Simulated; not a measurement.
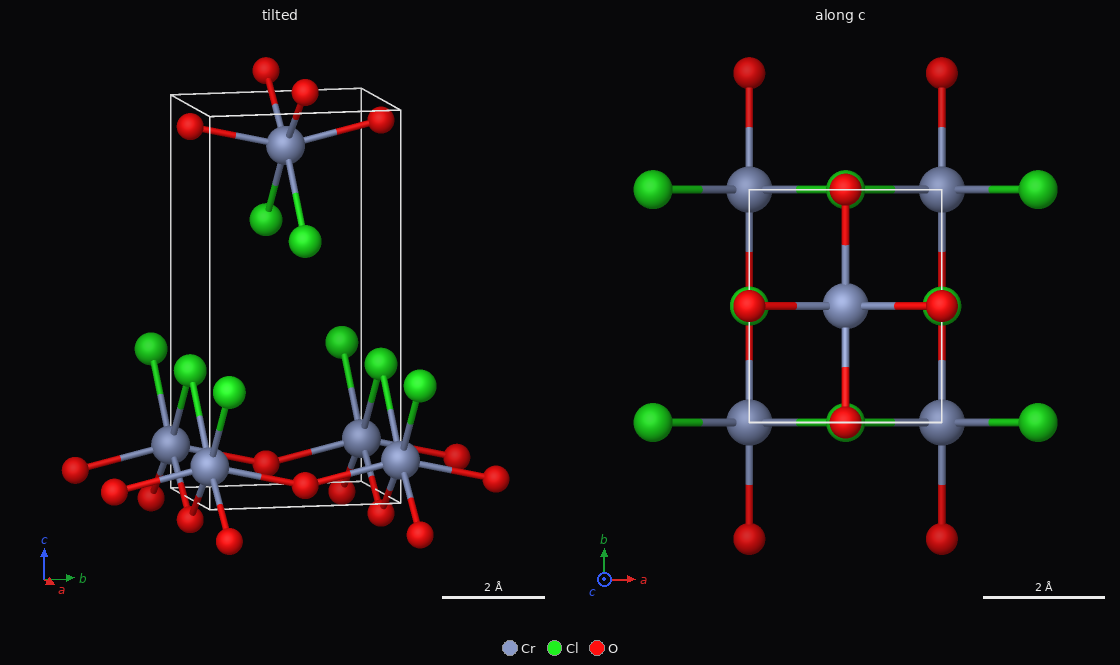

Ball-and-stick representation of a periodic structure, projected slightly off an axis and along the c axis. The parallelepiped is the conventional unit cell. Some neighbours outside the box are added. Cell: a = 3.19 Å, b = 3.86 Å, c = 7.79 Å, α = 90.00°, β = 90.00°, γ = 90.00°.

Provenance: a structure listed in the Materials Project. Earlier steps of the study may have refined or changed the cell and positions. An electronic-structure calculation with the program was run on it.

Describe the arrangement of the atoms.

Answer. Its composition is CrClO. Its lattice is primitive orthorhombic, its space group Pmmn (No. 59). The cell has 6 atoms, namely 2 Cr, 2 Cl, 2 O. Each Cr atom is coordinated by four O and two Cl (about 2.0 Å to O, 2.3 Å to Cl). Cl bonds to two Cr in a bent arrangement at about 2.3 Å. O is coordinated by four Cr at about 2.0 Å. Some metal-metal contacts may not be counted. The contacts within bonding distance build CrClO layers parallel to (001).

Run with DFT LDA, scalar-relativistic, plane waves, PAW and these settings: cutoff 420 eV, k-grid 8×8×4, Gaussian smearing of 0.02 eV, collinear spins.

Which atoms carry magnetic moments in this run, and how do they order?

Answer. The state reached is ferromagnetic. Sizes: Cr 2.4 μB; net moment 6.0 μB in the run's cell of 6 atoms.

Predict the gap.

Answer. A semiconductor at this level, with a gap of 0.34 eV, indirect.

How charged are the atoms, by the Bader scheme?

Answer. Cr +1.61 e; Cl -0.50 e; O -1.11 e.

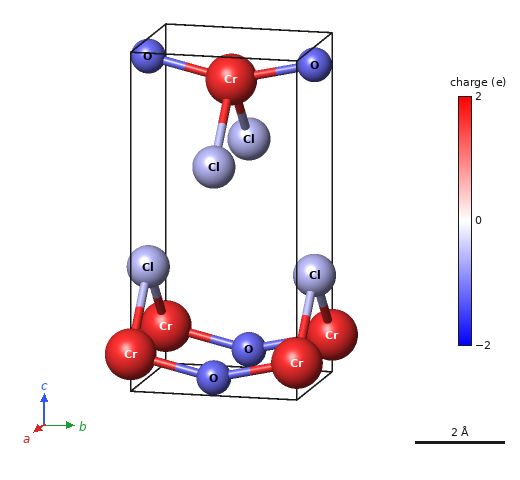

The atoms coloured by those charges. The run's cell of 6 atoms is drawn.

Does this geometry sit at a stationary point of the energy?

Answer. No. The largest force is 0.47 eV/Å, on Cl. The pressure is -6.8 GPa, so the cell would contract.

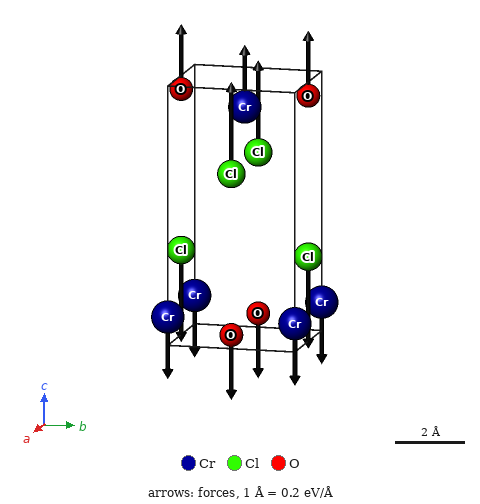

The forces as arrows. The run's cell of 6 atoms is drawn.

Cost: the LDA single point behind this (6 atoms in its input) needed 2.7 min (wall time) on 2 threads of Arm Neoverse N1, with a peak memory of 0.85 GiB. The command was `dft run input.yaml --threads 2 --pin off --max-ram 5120MiB --backend cpu --events-out ev --progress --plain --runs-dir out`. The host was shared, so the time is rough. The program was a development build.
